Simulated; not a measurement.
ReMo$_{12}$S$_{26}$ (cell with a defect)

Input file:

```
crystal:
  lattice:
    - [-1.5925883304, -6.4363691089, -7.4383322291]
    - [-4.7777649912, 4.5974065063, -7.4383322291]
    - [6.3703533216, 1.8389626025, -7.4383322291]
  atoms:
    - { symbol: Re, position: [0.923299155, 0.7694530011, 0.3079145396], spin: 2.0 }
    - { symbol: Mo, position: [0.8463760781, 0.5386837704, 0.6156068473] }
    - { symbol: Mo, position: [0.6925299242, 0.0771453088, 0.2309914627] }
    - { symbol: Mo, position: [0.6156068473, 0.8463760781, 0.5386837704] }
    - { symbol: Mo, position: [0.4617606934, 0.3848376165, 0.1540683857] }
    - { symbol: Mo, position: [0.2309914627, 0.6925299242, 0.0771453088] }
    - { symbol: Mo, position: [0.7694530011, 0.3079145396, 0.923299155] }
    - { symbol: Mo, position: [0.5386837704, 0.6156068473, 0.8463760781] }
    - { symbol: Mo, position: [0.3848376165, 0.1540683857, 0.4617606934] }
    - { symbol: Mo, position: [0.3079145396, 0.923299155, 0.7694530011] }
    - { symbol: Mo, position: [0.1540683857, 0.4617606934, 0.3848376165] }
    - { symbol: Mo, position: [0.0002222319, 0.0002222319, 0.0002222319] }
    - { symbol: Mo, position: [0.0771453088, 0.2309914627, 0.6925299242] }
    - { symbol: S, position: [0.5199438424, 0.3660976885, 0.904559227] }
    - { symbol: S, position: [0.4430207655, 0.1353284578, 0.2122515347] }
    - { symbol: S, position: [0.2891746116, 0.6737899962, 0.8276361501] }
    - { symbol: S, position: [0.2122515347, 0.4430207655, 0.1353284578] }
    - { symbol: S, position: [0.0584053808, 0.9814823039, 0.7507130731] }
    - { symbol: S, position: [0.8276361501, 0.2891746116, 0.6737899962] }
    - { symbol: S, position: [0.3660976885, 0.904559227, 0.5199438424] }
    - { symbol: S, position: [0.1353284578, 0.2122515347, 0.4430207655] }
    - { symbol: S, position: [0.9814823039, 0.7507130731, 0.0584053808] }
    - { symbol: S, position: [0.904559227, 0.5199438424, 0.3660976885] }
    - { symbol: S, position: [0.7507130731, 0.0584053808, 0.9814823039] }
    - { symbol: S, position: [0.5968669193, 0.5968669193, 0.5968669193] }
    - { symbol: S, position: [0.6737899962, 0.8276361501, 0.2891746116] }
    - { symbol: S, position: [0.6599867719, 0.506140618, 0.0446021565] }
    - { symbol: S, position: [0.583063695, 0.2753713873, 0.3522944642] }
    - { symbol: S, position: [0.4292175411, 0.8138329257, 0.9676790796] }
    - { symbol: S, position: [0.3522944642, 0.583063695, 0.2753713873] }
    - { symbol: S, position: [0.1984483103, 0.1215252334, 0.8907560026] }
    - { symbol: S, position: [0.9676790796, 0.4292175411, 0.8138329257] }
    - { symbol: S, position: [0.506140618, 0.0446021565, 0.6599867719] }
    - { symbol: S, position: [0.2753713873, 0.3522944642, 0.583063695] }
    - { symbol: S, position: [0.1215252334, 0.8907560026, 0.1984483103] }
    - { symbol: S, position: [0.0446021565, 0.6599867719, 0.506140618] }
    - { symbol: S, position: [0.8907560026, 0.1984483103, 0.1215252334] }
    - { symbol: S, position: [0.7369098488, 0.7369098488, 0.7369098488] }
    - { symbol: S, position: [0.8138329257, 0.9676790796, 0.4292175411] }
  host:
    lattice:
      - [1.5925883304, 0.9194813013, 7.4383322291]
      - [-1.5925883304, 0.9194813013, 7.4383322291]
      - [0.0, -1.8389626025, 7.4383322291]
    atoms:
      - { symbol: Mo, position: [0.9997777681, 0.9997777681, 0.9997777681] }
      - { symbol: S, position: [0.4031330807, 0.4031330807, 0.4031330807] }
      - { symbol: S, position: [0.2630901512, 0.2630901512, 0.2630901512] }
basis:
  ecutwfc: 420
  xc_grid: 2
kpoints:
  mp_grid: { grid: [2, 2, 2], shift: [0.5, 0.5, 0.5] }
hamiltonian:
  xc: pbe
scf:
  occupations: { method: gaussian, width: 0.01 }
output:
  forces: true
  stress: false
  eigenvalues: true
  populations: true
  charged_corrections: { defect_position: [0.92329915, 0.769453, 0.30791454] }
  write_density: true
  write_potential: true
  elf: true
  volumetric_format: npy
magnetization:
  spin_polarized: true
relax:
  adjacent_minimum: "off"
  f_tol: 0.025
  max_steps: 45
```

Command:

```sh
dft run input.yaml --threads 4 --pin off --max-ram 10240MiB --backend cpu --events-out ev --progress --plain --runs-dir out
```

The fields are those of the run's last geometry, not of the input's.

Spin-polarised.

Theory: DFT PBE, scalar-relativistic, plane waves, PAW.

Core electrons are frozen (PAW), and the valence fields are smoothed inside the atomic spheres.

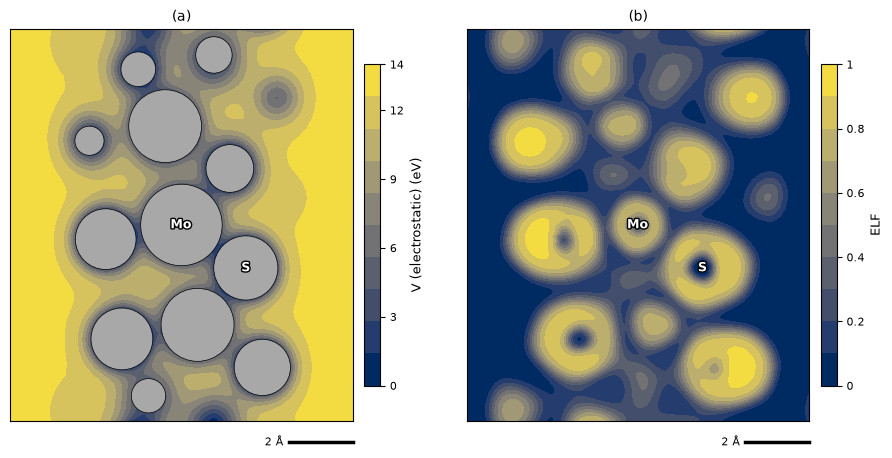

Figure 1. (a) electrostatic potential (local pseudopotential plus Hartree) felt by an electron; (b) ELF on the (101) plane of the calculation cell. Grey discs cover the atomic cores in the potential map.

### Interpret the plot.

The plane passes through Mo and S nuclei. Atoms just off the plane (Mo, 0.6 Å away and S, 0.3 Å away) can leave unmarked features too. Mo–S (2.41 Å): the ELF peaks at about 0.85 in the valence shell of S, 0.8 Å from its nucleus, and is about 0.45 at the midpoint. The features right at Mo lie inside the PAW spheres, where the map follows smoothed inner orbitals and isn't to be read closely. Outside the cores the potential energy rises away from the atoms and is highest about 2.2 Å from the nearest atoms; its zero is arbitrary.

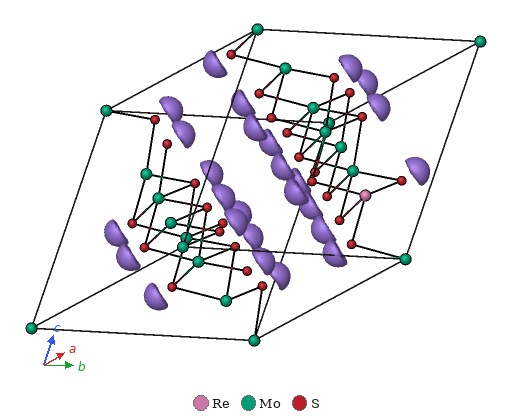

Figure 2. Isosurface of the ELF at 0.9 (purple), seen at an oblique angle. Only the valence region is drawn (cores and ρ < 0.01 e/Å³ removed). Sticks mark near contacts.

### Identify the bonds, lone pairs and shells in this picture.

The ELF exceeds this value in 26 lobes on S, pointing away from the bonds (lone pairs), counted in one cell of 39 atoms. Regions shared between cells count once. Along the contacts the grid gives the following. Re–S (2.39 Å): the ELF peaks at about 0.85 in the valence shell of S, 0.8 Å from its nucleus, and is about 0.50 at the midpoint.

### Does the calculation make it a metal, or give it a gap?

It has no gap at the Fermi level in this calculation.

Cost: the PBE relaxation behind this (39 atoms in its input) took 8.8 min (wall time) on 4 threads of AMD EPYC (Zen 3), with a peak memory of 3.5 GiB. The machine was shared with other jobs. The program was a development build.
